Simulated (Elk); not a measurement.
# Energy of InAs along an even scaling of the cell

System: InAs (Fm-3m, 2 atoms in the cell).
Method: Kohn-Sham DFT of a periodic cell, LDA, APW+lo converged, no spin polarisation (Elk 11.2.3 (patched build)).

The 7 runs differ only in the geometry, by an even scaling of the cell at fixed fractional positions. The structure derives from a Materials Project entry.

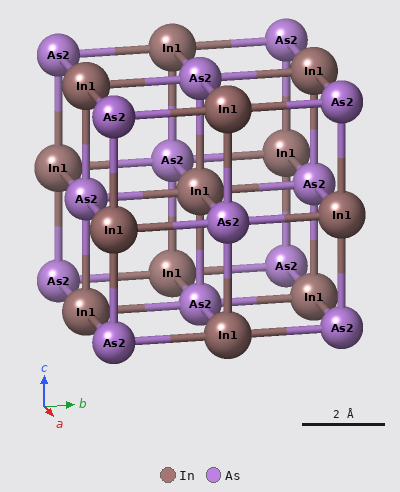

Figure 1. The structure of run 4 (ball-and-stick view of the cell 4 times as large as that of the calculation, set on its symmetry axes, seen slightly off an axis; atoms are numbered from 1 in the order of the input). An atom can appear more than once, as a periodic image.

### Input file (elk.in) of run 4
```
tasks
  0

xctype
  3

rgkmax
  10.0

gmaxvr
  20.0

lmaxapw
  10

lmaxo
  8

nrmtscf
  1.5

nxlo
  2

lorbcnd
  .true.

nempty
  8

epspot
  1e-06

epsengy
  1e-05

maxscl
  120

stype
  3

swidth
  0.001837466

tforce
  .true.

sppath
  './'

avec
  0.00000000000 5.43731653729 5.43731653729
  5.43731653729 0.00000000000 5.43731653729
  5.43731653729 5.43731653729 0.00000000000

atoms
  2
  'In.in'
  1
  0.5000000000 0.5000000000 0.5000000000   0.000 0.000 0.000
  'As.in'
  1
  0.0000000000 0.0000000000 0.0000000000   0.000 0.000 0.000

ngridk
  8 8 8
```

### Species file In.in of run 4
```
 'In'                                       : spsymb
 'indium'                                   : spname
  -49.0000                                  : spzn
   209300.4102                              : spmass
  0.285714E-06    2.6000    54.7600    600    : rminsp, rmt, rmaxsp, nrmt
  16                                        : nstsp
   1   0   1   2.00000  T                   : nsp, lsp, ksp, occsp, spcore
   2   0   1   2.00000  T
   2   1   1   2.00000  T
   2   1   2   4.00000  T
   3   0   1   2.00000  T
   3   1   1   2.00000  T
   3   1   2   4.00000  T
   3   2   2   4.00000  T
   3   2   3   6.00000  T
   4   0   1   2.00000  T
   4   1   1   2.00000  F
   4   1   2   4.00000  F
   4   2   2   4.00000  F
   4   2   3   6.00000  F
   5   0   1   2.00000  F
   5   1   1   1.00000  F
   1                                        : apword
    0.1500   0  F                           : apwe0, apwdm, apwve
   0                                        : nlx
   5                                        : nlorb
   0   2                                    : lorbl, lorbord
    0.1500   0  F                           : lorbe0, lorbdm, lorbve
    0.1500   1  F
   1   2                                    : lorbl, lorbord
    0.1500   0  F                           : lorbe0, lorbdm, lorbve
    0.1500   1  F
   2   2                                    : lorbl, lorbord
    0.1500   0  F                           : lorbe0, lorbdm, lorbve
    0.1500   1  F
   1   2                                    : lorbl, lorbord
    0.1500   0  F                           : lorbe0, lorbdm, lorbve
   -2.7840   0  T
   2   2                                    : lorbl, lorbord
    0.1500   0  F                           : lorbe0, lorbdm, lorbve
   -0.6687   0  T
```

### Species file As.in of run 4
```
 'As'                                       : spsymb
 'arsenic'                                  : spname
  -33.0000                                  : spzn
   136573.7220                              : spmass
  0.348155E-06    2.4000    44.7786    500    : rminsp, rmt, rmaxsp, nrmt
  12                                        : nstsp
   1   0   1   2.00000  T                   : nsp, lsp, ksp, occsp, spcore
   2   0   1   2.00000  T
   2   1   1   2.00000  T
   2   1   2   4.00000  T
   3   0   1   2.00000  T
   3   1   1   2.00000  T
   3   1   2   4.00000  T
   3   2   2   4.00000  F
   3   2   3   6.00000  F
   4   0   1   2.00000  F
   4   1   1   1.00000  F
   4   1   2   2.00000  F
   1                                        : apword
    0.1500   0  F                           : apwe0, apwdm, apwve
   0                                        : nlx
   5                                        : nlorb
   0   2                                    : lorbl, lorbord
    0.1500   0  F                           : lorbe0, lorbdm, lorbve
    0.1500   1  F
   1   2                                    : lorbl, lorbord
    0.1500   0  F                           : lorbe0, lorbdm, lorbve
    0.1500   1  F
   2   2                                    : lorbl, lorbord
    0.1500   0  F                           : lorbe0, lorbdm, lorbve
    0.1500   1  F
   2   2                                    : lorbl, lorbord
    0.1500   0  F                           : lorbe0, lorbdm, lorbve
   -1.4917   0  T
   0   2                                    : lorbl, lorbord
    0.1500   0  F                           : lorbe0, lorbdm, lorbve
   -0.5401   0  T
```

Command:
```bash
OMP_NUM_THREADS=2 elk
```

Run 5 has the same physical settings and fractional positions; its lattice vectors (Å) are:
```
   0.000000    2.896360    2.896360
   2.896360    0.000000    2.896360
   2.896360    2.896360    0.000000
```

### Results, with one run withheld

```csv
run,volume per atom (Å³),"free energy per atom, from the lowest run given (meV)"
1,22.392,0.00
2,22.868,6.08
3,23.344,16.04
4,23.821,29.43
5,24.297,?
6,24.774,64.95
7,25.250,86.34
```

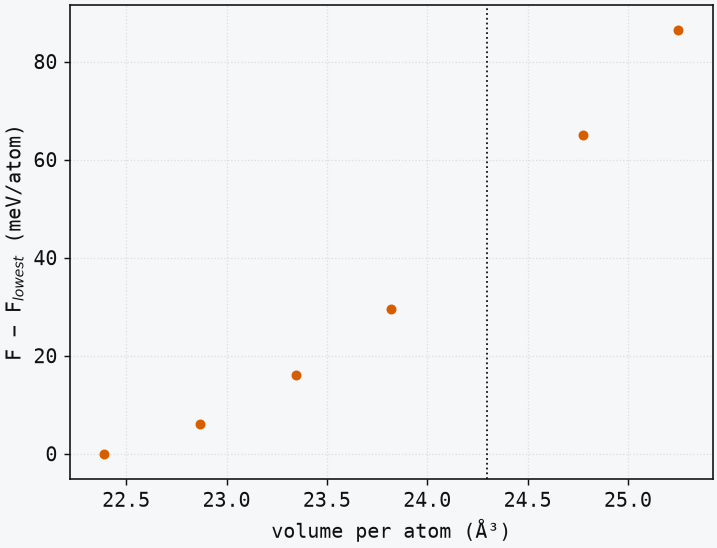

Figure 2. Free energy per atom of the runs given; the dotted line marks run 5.

Fit the runs given and predict run 5.

A cubic polynomial in V^(−2/3) (the Birch–Murnaghan form), fitted to the 6 runs given, misses them by at most 0.01 meV per atom. With x = V^(−2/3) − 0.12118 Å⁻², it reads F = 25.91 − 8762.6 x + 6.8054e+05 x² + 2.2256e+06 x³ (meV per atom). At run 5 it gives 45.84 meV per atom, and the run itself gives 45.85. The fit has no minimum inside this range.

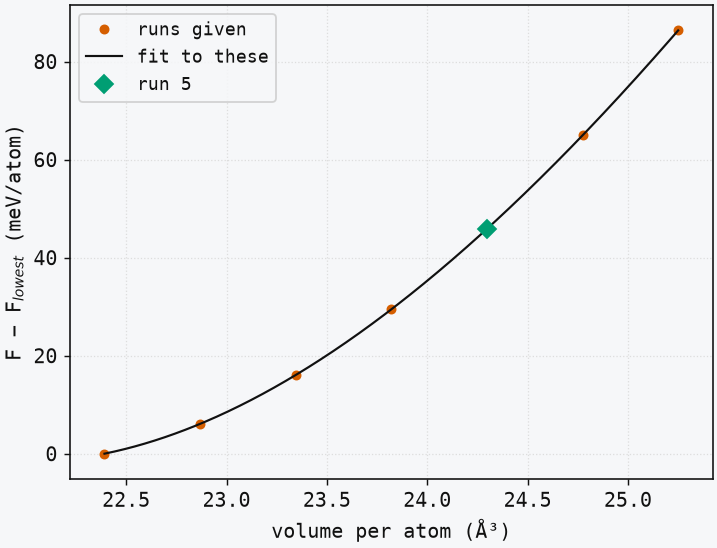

Figure 3. The fit and the withheld run.

### End of the output (run 5)
```
[...]
 core                        :    48.00000000
 valence                     :    34.00000000
 interstitial                :    3.293447931
 muffin-tins (core leakage)
  species : 1 (In)
   atom 1                    :    47.30950653     (  0.1304738754E-03)
  species : 2 (As)
   atom 1                    :    31.39704553     (  0.1439690889E-03)
 total in muffin-tins        :    78.70655207
 total calculated charge     :    81.99970087
 total charge                :    82.00000000
 error                       :   0.2991257852E-03

┌──────────────────────────────┐
│ Self-consistent loop stopped │
└──────────────────────────────┘

Warning : core states of species 1 leak from the muffin-tin :   0.1304738754E-03

Warning : core states of species 2 leak from the muffin-tin :   0.1439690889E-03

Wrote STATE.OUT

Forces :
 species :    1 (In)
  atom :    1
   Hellmann-Feynman          :     0.00000000    0.00000000    0.00000000
   IBS                       :    -0.00000000   -0.00000000   -0.00000000
   total force               :     0.00000000   -0.00000000    0.00000000
   total magnitude           :     0.00000000
 species :    2 (As)
  atom :    1
   Hellmann-Feynman          :    -0.00000000   -0.00000000    0.00000000
   IBS                       :     0.00000000    0.00000000   -0.00000000
   total force               :    -0.00000000    0.00000000   -0.00000000
   total magnitude           :     0.00000000
```

The program warns: core states of species 1 leak from the muffin-tin; core states of species 2 leak from the muffin-tin.

Run times: 7 timed runs behind this (LDA equation of state; inputs of 2 atoms) took 33 to 34 s of wall time each (median 33 s), on 2 threads of Arm Neoverse V2. The hosts were shared, so the times are rough.
